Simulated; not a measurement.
# Geometry relaxation, with input and output: Ta2N

- system: Ta2N (P-3m1, 3 atoms in the cell)
- method: DFT PBE, scalar-relativistic, plane waves, PAW, no spin polarisation

The structure derives from a Materials Project entry.

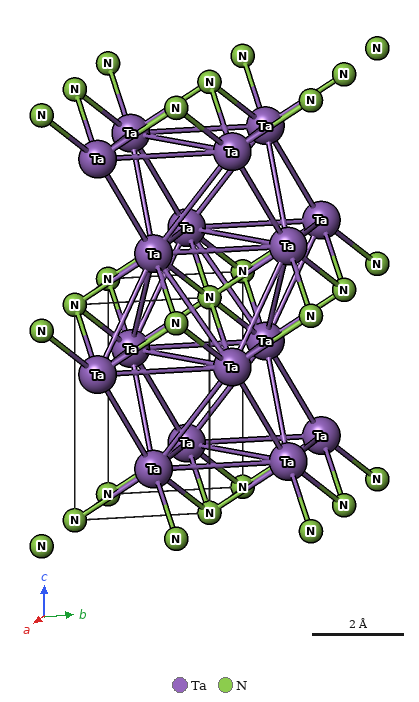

The input geometry (ball-and-stick view of the cell of the calculation, repeated 2 × 2 × 2, seen slightly off an axis). An atom can appear more than once, as a periodic image. Near neighbours in the periodic cell (some may lie outside the picture): Ta has 3 N at 2.18 Å and 12 Ta at 2.99 to 3.11 Å; N has 6 Ta at 2.18 Å.

## Input file
```yaml
crystal:
  lattice:
    - [3.112861506, 0.0, 0.0]
    - [-1.556430753, 2.6958171426, 0.0]
    - [0.0, 0.0, 4.869841]
  atoms:
    - { symbol: Ta, position: [0.66666667, 0.33333333, 0.745289] }
    - { symbol: Ta, position: [0.33333333, 0.66666667, 0.254711] }
    - { symbol: "N", position: [0.0, 0.0, 0.0] }
basis:
  ecutwfc: 420
kpoints:
  mp_grid: { grid: [18, 18, 10] }
hamiltonian:
  xc: pbe
scf:
  occupations: { method: gaussian, width: 0.1 }
output:
  forces: true
  stress: true
  eigenvalues: true
relax:
  adjacent_minimum: "off"
  f_tol: 0.005
  max_steps: 80
  cell: { stress_tol: 0.05 }
```

Hardware: 2 threads of Intel Xeon @ 2.90GHz (Ice Lake), 192 GiB of memory available, shared host.

Run as:
```bash
dft run input.yaml --threads 2 --pin off --max-ram 5120MiB --backend cpu --events-out ev --progress --plain --runs-dir out
```

## Output
```
Engine: dft, x86_64-unknown-linux-gnu
Pseudopotentials: kind: paw
Pseudopotential: Ta, paw, valence charge 13, recommended cutoff 420 eV (normal), Ta.paw
Pseudopotential: N, paw, valence charge 5, recommended cutoff 420 eV (normal), N.paw
Functional definition: PBE
  parameter kappa = 0.804
  parameter beta = 0.06672455060314922
  exchange = pbe_x(kappa = kappa, mu = beta*pi^2/3)
  correlation = pbe_c(beta = beta)
Crystal: 3 atoms, lattice volume = 40.866 Å³
Basis set: ecut = 420 eV, 797 PW (Γ), exchange–correlation on 48×48×72 points (8 copies of the dense FFT grid, shifted against one another)
Bands: 20, of which v1, the nominal top of the filled ones, is band 16 counted from 1 (15 counted from 0)
Symmetry: 12 space group operations
Space group: P-3m1 (ITA 164), of the structure as read, at distance tolerance 3.4e-5 Å
k-points: 330 of 3240
Non-local potential: Ta, projectors of the file, l = 0: 3, l = 1: 2, l = 2: 2, l = 3: 1
Non-local potential: N, projectors of the file, l = 0: 2, l = 1: 2, l = 2: 1
PAW form: soft (Blöchl's): semilocal exchange-correlation on the pseudo side does not see the compensation charge
PAW one-centre angular grid: Ta, 590 points (default); XC on 64 Gauss nodes
PAW one-centre angular grid: N, 110 points (default); XC on 64 Gauss nodes
Initial density: superposition of atomic densities (neutral atoms: chi_scale 0, normalization atom), corrected by the library's trained network
Initial wavefunctions: pseudopotential atomic-orbital guess
Functional: x = pbe(κ = 0.804, μ = 0.2195149727645171), c = pbe(β = 0.06672455060314922)
SCF iter   1: F=—  HF=-20250.917993 eV  |F-HF|=—  |Δ(HF+E_count)|=         —  Δρ=5.16e-3  dr2=1.15e-2  ethr=1.77e-3  ⟨swp⟩=5.2  Hψ=29532  notcnv=0
preconditioner: auto → Kerker (q_TF=auto, 2.605 Å⁻¹)  [metal: Δε(μ)=0.005 eV  Ē_g=8.343 eV  σ=0.100 eV  W_gap=0.03  n_scr=10 (ndim 8)  ℏωp=22.5 eV  f_vac=0.000  D(μ)=1.32/eV (n_scr^D=8)]
SCF iter   2: F=—  HF=-20250.916594 eV  |F-HF|=—  |Δ(HF+E_count)|=   1.40e-3  Δρ=3.21e-3  dr2=4.66e-3  ethr=3.70e-5  ⟨swp⟩=1.0  Hψ=9244  notcnv=0
SCF iter   3: F=—  HF=-20250.915913 eV  |F-HF|=—  |Δ(HF+E_count)|=   6.81e-4  Δρ=7.69e-4  dr2=4.22e-4  ethr=1.50e-5  ⟨swp⟩=2.0  Hψ=7703  notcnv=0
SCF iter   4: F=—  HF=-20250.915829 eV  |F-HF|=—  |Δ(HF+E_count)|=   8.45e-5  Δρ=2.63e-4  dr2=2.20e-5  ethr=1.36e-6  ⟨swp⟩=2.0  Hψ=8775  notcnv=0
SCF iter   5: F=—  HF=-20250.915835 eV  |F-HF|=—  |Δ(HF+E_count)|=   6.89e-6  Δρ=4.85e-5  dr2=1.17e-6  ethr=7.09e-8  ⟨swp⟩=2.0  Hψ=8826  notcnv=0
SCF iter   6: F=-20250.915835 eV  HF=-20250.915835 eV  |F-HF|=1.56e-8  |Δ(HF+E_count)|=   1.04e-7  Δρ=1.31e-5  dr2=5.98e-8  ethr=3.23e-10  ⟨swp⟩=4.5  Hψ=27901  notcnv=0
SCF 1 converged in 6 iterations: F = -20250.915835 eV  dr2 = 5.98e-8
  greatest PAW one-centre occupation: 0.999 electrons in one spin orbital (limit 2), on the Ta atom at site 1 (counted from 0), in its partial waves of l = 0
relax step   1: F+E_penalty+E_count = -20250.91583533 eV  Δ(F+E_penalty+E_count) = +0.000e0 eV  max|allowed force component| = 3.383e-2 eV/Å  Δτ_max = 0.0000 Å  P = -1.321 GPa  Ω = 40.866 Å³  (6 SCF iters, dr2 threshold 1.00e-7 eV, accepted)
Crystal: 3 atoms, lattice volume = 40.311 Å³
Basis set: ecut = 420 eV, 773 PW (Γ), exchange–correlation on 48×48×72 points (8 copies of the dense FFT grid, shifted against one another)
Initial density: handed on by an earlier stage of this run
Initial wavefunctions: those handed on with the density
iter 1 solved again at ethr=1.45e-5 eV; its pass at ethr=3.10e-3 eV (dr2=4.49e-3 eV) is discarded
SCF iter   1: F=—  HF=-20250.916603 eV  |F-HF|=—  |Δ(HF+E_count)|=         —  Δρ=2.10e-3  dr2=4.47e-3  ethr=1.45e-5  ⟨swp⟩=1.9  Hψ=39702  notcnv=0
preconditioner: auto → Kerker (q_TF=auto, 2.611 Å⁻¹)  [metal: Δε(μ)=0.002 eV  Ē_g=8.399 eV  σ=0.100 eV  W_gap=0.01  n_scr=10 (ndim 8)  ℏωp=22.7 eV  f_vac=0.000  D(μ)=1.23/eV (n_scr^D=8)]
SCF iter   2: F=—  HF=-20250.915924 eV  |F-HF|=—  |Δ(HF+E_count)|=   6.79e-4  Δρ=1.31e-3  dr2=2.11e-3  ethr=1.44e-5  ⟨swp⟩=1.0  Hψ=6600  notcnv=0
SCF iter   3: F=—  HF=-20250.915340 eV  |F-HF|=—  |Δ(HF+E_count)|=   5.84e-4  Δρ=3.89e-4  dr2=5.25e-5  ethr=6.81e-6  ⟨swp⟩=2.0  Hψ=8693  notcnv=0
SCF iter   4: F=—  HF=-20250.915333 eV  |F-HF|=—  |Δ(HF+E_count)|=   6.92e-6  Δρ=1.27e-4  dr2=6.53e-6  ethr=1.69e-7  ⟨swp⟩=2.0  Hψ=9031  notcnv=0
SCF iter   5: F=-20250.915332 eV  HF=-20250.915332 eV  |F-HF|=5.93e-8  |Δ(HF+E_count)|=   1.23e-6  Δρ=1.96e-5  dr2=1.43e-7  ethr=9.68e-10  ⟨swp⟩=4.7  Hψ=32995  notcnv=0
SCF 2 converged in 5 iterations: F = -20250.915332 eV  dr2 = 1.43e-7
relax step   2: F+E_penalty+E_count = -20250.91533211 eV  Δ(F+E_penalty+E_count) = +5.032e-4 eV  max|allowed force component| = 7.947e-2 eV/Å  Δτ_max = 0.0076 Å  P = +2.237 GPa  Ω = 40.311 Å³  energy of the carried Pulay correction = +9.868e-4 eV  (5 SCF iters, dr2 threshold 3.00e-7 eV, rejected (line search))
Crystal: 3 atoms, lattice volume = 40.675 Å³
iter 1 solved again at ethr=7.39e-6 eV; its pass at ethr=3.10e-3 eV (dr2=2.29e-3 eV) is discarded
SCF iter   1: F=—  HF=-20250.918116 eV  |F-HF|=—  |Δ(HF+E_count)|=         —  Δρ=1.32e-3  dr2=2.25e-3  ethr=7.39e-6  ⟨swp⟩=2.1  Hψ=39515  notcnv=0
preconditioner: auto → Kerker (q_TF=auto, 2.608 Å⁻¹)  [metal: Δε(μ)=0.013 eV  Ē_g=8.371 eV  σ=0.100 eV  W_gap=0.07  n_scr=10 (ndim 8)  ℏωp=22.5 eV  f_vac=0.000  D(μ)=1.31/eV (n_scr^D=8)]
SCF iter   2: F=—  HF=-20250.917801 eV  |F-HF|=—  |Δ(HF+E_count)|=   3.15e-4  Δρ=8.32e-4  dr2=9.67e-4  ethr=7.27e-6  ⟨swp⟩=1.0  Hψ=6600  notcnv=0
SCF iter   3: F=—  HF=-20250.917524 eV  |F-HF|=—  |Δ(HF+E_count)|=   2.77e-4  Δρ=1.43e-4  dr2=2.39e-5  ethr=3.12e-6  ⟨swp⟩=2.0  Hψ=8624  notcnv=0
SCF iter   4: F=—  HF=-20250.917522 eV  |F-HF|=—  |Δ(HF+E_count)|=   2.23e-6  Δρ=6.56e-5  dr2=1.84e-6  ethr=7.71e-8  ⟨swp⟩=2.0  Hψ=8900  notcnv=0
SCF iter   5: F=—  HF=-20250.917523 eV  |F-HF|=—  |Δ(HF+E_count)|=   9.42e-7  Δρ=2.14e-5  dr2=1.97e-7  ethr=5.93e-9  ⟨swp⟩=2.0  Hψ=8867  notcnv=0
SCF iter   6: F=—  HF=-20250.917523 eV  |F-HF|=—  |Δ(HF+E_count)|=   4.66e-8  Δρ=4.93e-6  dr2=1.12e-8  ethr=6.35e-10  ⟨swp⟩=2.0  Hψ=9105  notcnv=0
SCF iter   7: F=—  HF=-20250.917523 eV  |F-HF|=—  |Δ(HF+E_count)|=   2.82e-9  Δρ=8.67e-7  dr2=3.47e-10  ethr=3.62e-11  ⟨swp⟩=2.3  Hψ=8958  notcnv=0
SCF iter   8: F=-20250.917523 eV  HF=-20250.917523 eV  |F-HF|=3.64e-12  |Δ(HF+E_count)|=  9.09e-11  Δρ=1.75e-7  dr2=1.29e-11  ethr=1.00e-12  ⟨swp⟩=6.1  Hψ=30294  notcnv=0
SCF 3 converged in 8 iterations: F = -20250.917523 eV  dr2 = 1.29e-11
relax step   3: F+E_penalty+E_count = -20250.91752267 eV  Δ(F+E_penalty+E_count) = -1.687e-3 eV  max|allowed force component| = 1.032e-2 eV/Å  Δτ_max = 0.0013 Å  P = -0.075 GPa  Ω = 40.675 Å³  energy of the carried Pulay correction = +3.389e-4 eV  (8 SCF iters, accepted)
Crystal: 3 atoms, lattice volume = 40.657 Å³
iter 1 solved again at ethr=3.46e-8 eV; its pass at ethr=3.10e-3 eV (dr2=1.07e-5 eV) is discarded
SCF iter   1: F=—  HF=-20250.917558 eV  |F-HF|=—  |Δ(HF+E_count)|=         —  Δρ=8.63e-5  dr2=1.06e-5  ethr=3.46e-8  ⟨swp⟩=2.4  Hψ=39014  notcnv=0
preconditioner: auto → Kerker (q_TF=auto, 2.608 Å⁻¹)  [metal: Δε(μ)=0.014 eV  Ē_g=8.366 eV  σ=0.100 eV  W_gap=0.08  n_scr=10 (ndim 8)  ℏωp=22.6 eV  f_vac=0.000  D(μ)=1.30/eV (n_scr^D=8)]
SCF iter   2: F=—  HF=-20250.917564 eV  |F-HF|=—  |Δ(HF+E_count)|=   5.98e-6  Δρ=5.31e-5  dr2=4.04e-6  ethr=3.42e-8  ⟨swp⟩=1.0  Hψ=6600  notcnv=0
SCF iter   3: F=—  HF=-20250.917563 eV  |F-HF|=—  |Δ(HF+E_count)|=   1.05e-6  Δρ=2.81e-5  dr2=6.87e-7  ethr=1.30e-8  ⟨swp⟩=2.0  Hψ=8751  notcnv=0
SCF iter   4: F=-20250.917563 eV  HF=-20250.917563 eV  |F-HF|=1.24e-8  |Δ(HF+E_count)|=   1.47e-7  Δρ=6.10e-6  dr2=1.94e-8  ethr=7.52e-11  ⟨swp⟩=3.2  Hψ=26574  notcnv=0
SCF 4 converged in 4 iterations: F = -20250.917563 eV  dr2 = 1.94e-8
relax step   4: F+E_penalty+E_count = -20250.91756280 eV  Δ(F+E_penalty+E_count) = -4.013e-5 eV  max|allowed force component| = 5.696e-4 eV/Å  Δτ_max = 0.0005 Å  P = +0.030 GPa  Ω = 40.657 Å³  energy of the carried Pulay correction = +3.711e-4 eV  (4 SCF iters, dr2 threshold 2.33e-8 eV, accepted)
Crystal: 3 atoms, lattice volume = 40.659 Å³
iter 1 solved again at ethr=2.86e-9 eV; its pass at ethr=3.10e-3 eV (dr2=8.88e-7 eV) is discarded
SCF iter   1: F=—  HF=-20250.917551 eV  |F-HF|=—  |Δ(HF+E_count)|=         —  Δρ=3.05e-5  dr2=9.61e-7  ethr=2.86e-9  ⟨swp⟩=2.0  Hψ=38923  notcnv=0
preconditioner: auto → Kerker (q_TF=auto, 2.608 Å⁻¹)  [metal: Δε(μ)=0.013 eV  Ē_g=8.366 eV  σ=0.100 eV  W_gap=0.08  n_scr=10 (ndim 8)  ℏωp=22.6 eV  f_vac=0.000  D(μ)=1.30/eV (n_scr^D=8)]
SCF iter   2: F=—  HF=-20250.917559 eV  |F-HF|=—  |Δ(HF+E_count)|=   7.27e-6  Δρ=1.81e-5  dr2=3.48e-7  ethr=2.86e-9  ⟨swp⟩=1.2  Hψ=6860  notcnv=0
SCF iter   3: F=—  HF=-20250.917559 eV  |F-HF|=—  |Δ(HF+E_count)|=   9.52e-8  Δρ=9.97e-6  dr2=8.50e-8  ethr=1.12e-9  ⟨swp⟩=2.0  Hψ=9057  notcnv=0
SCF iter   4: F=-20250.917559 eV  HF=-20250.917559 eV  |F-HF|=2.17e-9  |Δ(HF+E_count)|=   1.80e-8  Δρ=2.15e-6  dr2=3.06e-9  ethr=2.05e-11  ⟨swp⟩=3.3  Hψ=25579  notcnv=0
SCF 5 converged in 4 iterations: F = -20250.917559 eV  dr2 = 3.06e-9
relax step   5: F+E_penalty+E_count = -20250.91755864 eV  Δ(F+E_penalty+E_count) = +4.156e-6 eV  max|allowed force component| = 1.416e-3 eV/Å  Δτ_max = 0.0001 Å  P = +0.005 GPa  Ω = 40.659 Å³  energy of the carried Pulay correction = +3.662e-4 eV  (4 SCF iters, dr2 threshold 6.34e-9 eV, accepted)
Initial wavefunctions: pseudopotential atomic-orbital guess (no wavefunctions were taken with the density)
iter 1 solved again at ethr=6.56e-8 eV; its pass at ethr=3.10e-3 eV (dr2=2.03e-5 eV) is discarded
SCF iter   1: F=—  HF=-20250.917190 eV  |F-HF|=—  |Δ(HF+E_count)|=         —  Δρ=9.01e-5  dr2=1.16e-7  ethr=6.56e-8  ⟨swp⟩=3.8  Hψ=47617  notcnv=0
SCF iter   2: F=—  HF=-20250.917202 eV  |F-HF|=—  |Δ(HF+E_count)|=   1.18e-5  Δρ=4.58e-5  dr2=2.75e-8  ethr=3.74e-10  ⟨swp⟩=2.0  Hψ=9422  notcnv=0
SCF iter   3: F=—  HF=-20250.917204 eV  |F-HF|=—  |Δ(HF+E_count)|=   1.57e-6  Δρ=6.62e-6  dr2=2.36e-9  ethr=8.86e-11  ⟨swp⟩=2.1  Hψ=7603  notcnv=0
SCF iter   4: F=—  HF=-20250.917204 eV  |F-HF|=—  |Δ(HF+E_count)|=   2.78e-8  Δρ=5.58e-7  dr2=5.03e-11  ethr=7.60e-12  ⟨swp⟩=2.0  Hψ=8679  notcnv=0
SCF iter   5: F=-20250.917204 eV  HF=-20250.917204 eV  |F-HF|=3.64e-12  |Δ(HF+E_count)|=  1.31e-10  Δρ=8.09e-8  dr2=1.83e-12  ethr=1.00e-12  ⟨swp⟩=6.1  Hψ=27885  notcnv=0
SCF 6 converged in 5 iterations: F = -20250.917204 eV  dr2 = 1.83e-12
relax step   6: F+E_penalty+E_count = -20250.91720382 eV  Δ(F+E_penalty+E_count) = +3.548e-4 eV  max|allowed force component| = 1.504e-3 eV/Å  Δτ_max = 0.0000 Å  P = -0.008 GPa  Ω = 40.659 Å³  stress off target by 1.87e-2 GPa  SCF on the basis re-selected at this cell (its energy is not comparable with the rows above)  (5 SCF iters)
```

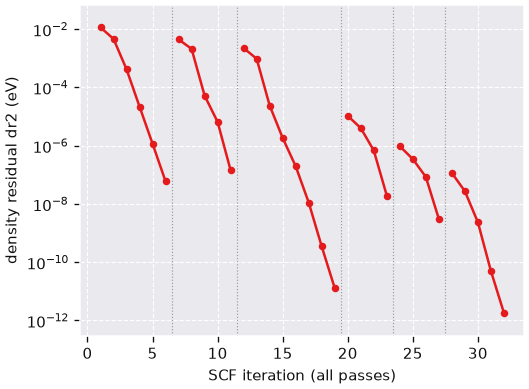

Convergence of the self-consistent field: density residual dr2 against the SCF iteration. The dotted lines part the SCF passes of the relaxation: geometry steps, rejected trials and re-solves on a re-selected basis. The 6 passes take 4 to 8 iterations each, 32 in all.

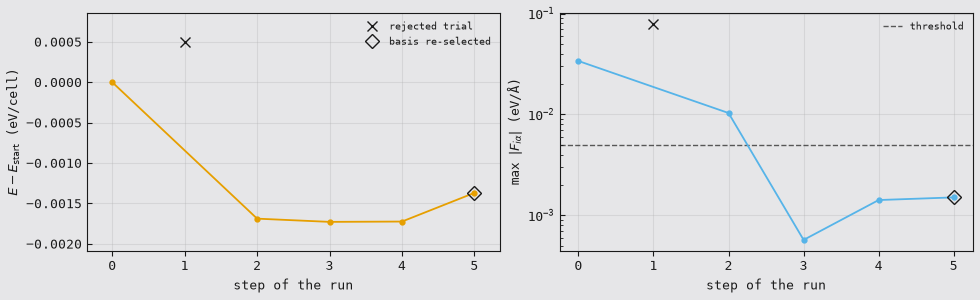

Progress of the relaxation, step by step (the first geometry is step 0 here and step 1 in the log). After 4 geometry steps the energy has fallen by 1.7 meV per cell of the calculation. Largest force component: 0.034 eV/Å at the start, 0.0015 eV/Å at the end. The pressure goes from −1.32 to −0.01 GPa. The line search rejected the trial step at point 1 (counted from 0) and went back. The atoms keep their places relative to the cell (all moves are under 0.005 Å). The volume changes by −0.5 %, with a = b 3.113 → 3.101 Å (−0.4 %), c 4.870 → 4.882 Å (+0.2 %). Among the contacts that change: Ta1–Ta1 3.113 → 3.101 Å, Ta1–Ta2 3.063 → 3.067 Å. The space group stays P-3m1 (No. 164). A last SCF at the same geometry on a re-selected plane-wave basis shifts the energy by +0.4 meV per cell of the calculation. (Atoms are counted from 1 in the order of the input.)

```
basis re-selected at this cell: Δ(F+E_penalty+E_count) = +3.548e-4 eV, ΔP = -0.014 GPa vs the last step (what re-selecting the basis moved, of the pressure what is left beyond the Pulay correction that the steps carried, after the strain that the cell walked since its last selection, with what the two solves' SCF thresholds leave and, on support functions, any second-order correction that the steps lacked; it is no measure of the basis error at this ecutwfc). This SCF's stress stands 1.87e-2 GPa from its target on what of the cell is left free (relax.cell.stress_tol is 5.00e-2 GPa) and its largest allowed force component is 1.50e-3 eV/Å (relax.f_tol is 5.00e-3 eV/Å): within both
SCF converged after 5 iterations
Free energy (F): -20250.917204 eV
Harris-Foulkes:  -20250.917204 eV  (|F-HF|=3.64e-12)
Internal energy: -20250.910696 eV  (E = F + TS)
E sigma→0 (E₀):  -20250.913950 eV
Entropy (-TS):   -0.006508 eV (-2.169 meV/atom)
Fermi energy:    19.697765 eV
--- Per-component energies (eV) ---
  E_band       = -177.079755
  E_kinetic    = 864.433195
  E_local      = -1242.097284  (includes V_loc(G=0)·N_el)
  E_nonlocal   = 73.539802
  E_hartree    = 429.245554
  E_xc         = -498.158888
  E_vxc        = -486.075754  (∫ρ·V_xc dr)
  E_paw        = -16920.600933  (= ΣΔE_a)
  E_vpaw       = -245.371220  (= ΣTr[D̂ρ^β])
  E_aug_tail   = 0.000391  (compensation charges beyond the density's cutoff)
  E_ewald      = -2957.272533
  E_smearing   = -0.006508  (= −TS)
  E_closure    = -0.000000  (closes the sum)
  Σ components = -20250.917204   (vs F -20250.917204, Δ=0.00e0)
--- Forces (eV/Å), atoms counted from 1 ---
  atom   1  Ta     0.00000000    -0.00000000     0.00150443
  atom   2  Ta     0.00000000     0.00000000    -0.00150443
  atom   3  N      0.00000000    -0.00000000     0.00000000
  max |Σ_I F_I| component: 2.63e-31 eV/Å
--- Stress (GPa, compression-positive) ---
       -0.018728       0.000000      -0.000000
        0.000000      -0.018728      -0.000000
       -0.000000      -0.000000       0.012425
  P = ⅓ Tr σ = -0.0083 GPa (-0.083 kbar)
--- Band table (eV; the first three rows and the last of 330) ---
  k-point 0: bands = ["-48.8935", "-48.8166", "-15.9397", "-15.2037", "-15.2037", "-15.0808", "-15.0808", "-14.9753", "2.2634", "11.2828", "13.6823", "13.6823", "14.7135", "18.9948", "19.4734", "19.4734", "19.9509", "20.0342", "20.0342", "20.8529"]
  k-point 1: bands = ["-48.8916", "-48.8185", "-15.9178", "-15.2008", "-15.2008", "-15.0837", "-15.0837", "-15.0007", "2.2841", "11.2134", "13.6642", "13.6642", "14.8454", "18.7693", "19.3588", "19.3588", "20.1036", "20.1036", "20.1909", "21.0644"]
  k-point 2: bands = ["-48.8862", "-48.8240", "-15.8540", "-15.1925", "-15.1925", "-15.0922", "-15.0922", "-15.0737", "2.3388", "11.0439", "13.6186", "13.6186", "15.2048", "18.3599", "19.0943", "19.0943", "20.4166", "20.4166", "20.6209", "21.4873"]
  k-point 329: bands = ["-48.8131", "-48.8131", "-15.7328", "-15.7328", "-15.6140", "-15.5667", "-15.1402", "-15.1402", "3.1971", "12.0356", "12.0356", "13.3091", "17.2186", "17.7752", "17.7752", "20.3371", "20.5040", "20.5040", "23.7041", "23.7041"]
--- Relaxed structure (5 steps of the walk, 4 accepted, 1 SCFs on fresh bases) ---
  F+E_penalty+E_count = -20250.91720382 eV   max|allowed force component| = 1.504e-3 eV/Å   (the final SCF, on the basis selected at the relaxed cell)
  cell:  # Å, volume = 40.6594 Å³
    - [3.101140055592924, 0.0, -2.9008639687312815e-35]
    - [-1.550570027796462, 2.6856660688369587, -6.215805966970053e-33]
    - [-4.538186573117679e-35, -1.1254702701331843e-32, 4.881890062308107]
  atoms:
    - { symbol: Ta, position: [0.6666666666666666, 0.33333333333333337, 0.7449050322226017] }
    - { symbol: Ta, position: [0.33333333333333337, 0.6666666666666667, 0.2550949677773983] }
    - { symbol: N, position: [-6.201511821404741e-38, -1.2403023642809482e-37, -3.217223493417518e-86] }
```

## Trajectory as extended XYZ (Å, eV, eV/Å), 6 frames, from step=1 to step=6
```
3
Lattice="3.1129 0.0000 0.0000 -1.5564 2.6958 0.0000 0.0000 0.0000 4.8698" Properties=species:S:1:pos:R:3:forces:R:3 step=1 energy=-20250.91583 pressure_GPa=-1.32
Ta    1.5564    0.8986    3.6294    0.0000   0.0000   0.0338
Ta    0.0000    1.7972    1.2404    0.0000   0.0000  -0.0338
N     0.0000    0.0000    0.0000    0.0000   0.0000   0.0000
3
Lattice="3.0898 0.0000 0.0000 -1.5449 2.6758 0.0000 0.0000 0.0000 4.8757" Properties=species:S:1:pos:R:3:forces:R:3 step=2 energy=-20250.91533 pressure_GPa=2.24 accepted=F
Ta    1.5449    0.8919    3.6262    0.0000   0.0000   0.0795
Ta    0.0000    1.7839    1.2495    0.0000   0.0000  -0.0795
N     0.0000    0.0000    0.0000    0.0000   0.0000   0.0000
3
Lattice="3.1016 0.0000 0.0000 -1.5508 2.6861 0.0000 0.0000 0.0000 4.8822" Properties=species:S:1:pos:R:3:forces:R:3 step=3 energy=-20250.91752 pressure_GPa=-0.07
Ta    1.5508    0.8954    3.6374    0.0000   0.0000  -0.0103
Ta    0.0000    1.7907    1.2448    0.0000   0.0000   0.0103
N     0.0000    0.0000    0.0000    0.0000   0.0000   0.0000
3
Lattice="3.1012 0.0000 0.0000 -1.5506 2.6858 0.0000 0.0000 0.0000 4.8813" Properties=species:S:1:pos:R:3:forces:R:3 step=4 energy=-20250.91756 pressure_GPa=0.03
Ta    1.5506    0.8952    3.6362    0.0000   0.0000  -0.0006
Ta    0.0000    1.7905    1.2451    0.0000   0.0000   0.0006
N     0.0000    0.0000    0.0000    0.0000   0.0000   0.0000
3
Lattice="3.1011 0.0000 0.0000 -1.5506 2.6857 0.0000 0.0000 0.0000 4.8819" Properties=species:S:1:pos:R:3:forces:R:3 step=5 energy=-20250.91756 pressure_GPa=0.01
Ta    1.5506    0.8952    3.6365    0.0000   0.0000   0.0014
Ta    0.0000    1.7904    1.2453    0.0000   0.0000  -0.0014
N     0.0000    0.0000    0.0000    0.0000   0.0000   0.0000
3
Lattice="3.1011 0.0000 0.0000 -1.5506 2.6857 0.0000 0.0000 0.0000 4.8819" Properties=species:S:1:pos:R:3:forces:R:3 step=6 energy=-20250.91720 pressure_GPa=-0.01
Ta    1.5506    0.8952    3.6365    0.0000   0.0000   0.0015
Ta    0.0000    1.7904    1.2453    0.0000   0.0000  -0.0015
N     0.0000    0.0000    0.0000    0.0000   0.0000   0.0000
```

## Summary

```tsv
quantity	value
outcome	converged
space group (tolerance 0.01 Å)	P-3m1 (164)
electrons treated	31
free energy	−20250.9172 eV
Fermi energy	19.698 eV
gap on the k-point mesh	none (metallic)
pressure	−0.01 GPa
final volume	40.66 Å³
largest force (length of the vector) at the end	0.002 eV/Å
final cell	a = 3.101 Å, b = 3.101 Å, c = 4.882 Å, α = 90.00°, β = 90.00°, γ = 120.00°
wall time	41 s (CPU time 80 s)
peak memory	0.58 GiB
```

## Remarks

Spin–orbit coupling is left out, which matters for Ta. The cell holds an odd number of electrons but the run has no spin polarisation.
